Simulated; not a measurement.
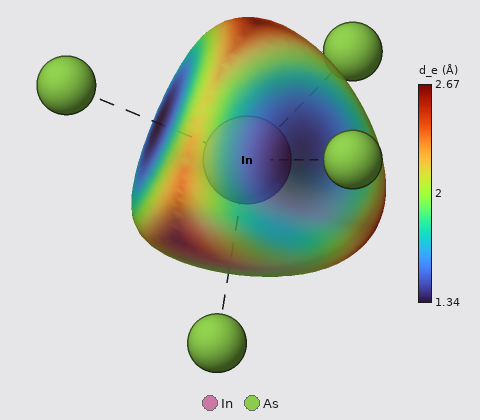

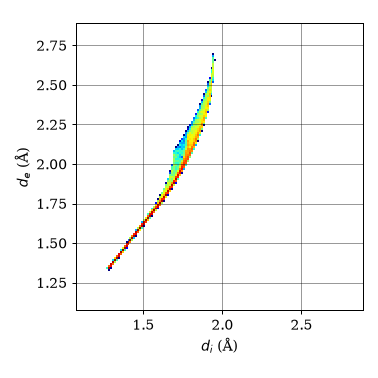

Hirshfeld surface computed for one In atom in InGaAs₂ (P-4m2, No. 115), coloured by d_e. Dashed lines lead to the closest neighbours outside. The second picture is its fingerprint plot, coloured by area on a logarithmic scale (blue little, red much).

The surface is where the fragment's share of the procrystal density (the sum of the densities of spherically averaged neutral Hartree-Fock atoms) equals one half. d_i and d_e are the distances from the surface to the nearest nucleus inside and outside. From Rb on the atoms have core potentials, so only their outer electrons count.

The cell is taken from coordinates from a relaxation with DFT PBEsol, scalar-relativistic, plane waves, PAW.

```yaml
crystal:
  lattice:
    - [4.14412, 0.00000, 0.00000]
    - [0.00000, 4.14412, 0.00000]
    - [0.00000, 0.00000, 5.90400]
  atoms:
    - { symbol: In, position: [0.00000, 0.00000, 0.50000] }
    - { symbol: Ga, position: [0.50000, 0.50000, 0.00000] }
    - { symbol: As, position: [0.50000, 0.00000, 0.76971] }
    - { symbol: As, position: [0.00000, 0.50000, 0.23029] }
```

**What is the shortest distance from the fragment to an atom outside it?**

In–As, 2.61 Å.

**How is the surface shared among contacts (nearest atom inside ··· nearest atom outside)?**

In···As 100 %. The surface faces 4 neighbours with more than 2 % of its area each: 4 As.

**Give the size and shape of the surface.**

It encloses about 17.9 Å³, has an area of about 36 Å² and a globularity of 0.93 (1 for a sphere).

**Where does the fingerprint reach closest to the origin?**

The smallest d_i + d_e is about 2.6 Å, which belongs to the shortest contact, In···As at 2.61 Å; d_e runs from 1.34 to 2.67 Å.

Run time: a run of the PBEsol cell relaxation behind this (4 atoms in its input) needed 3.7 min of wall time on one thread of Arm Neoverse V1, with a peak memory of 0.57 GiB. The command was `dft run input.yaml --threads 1 --pin off --max-ram 2560MiB --backend cpu --events-out ev --progress --plain --runs-dir out`. The host was shared, so the time is rough. The program was a development build.
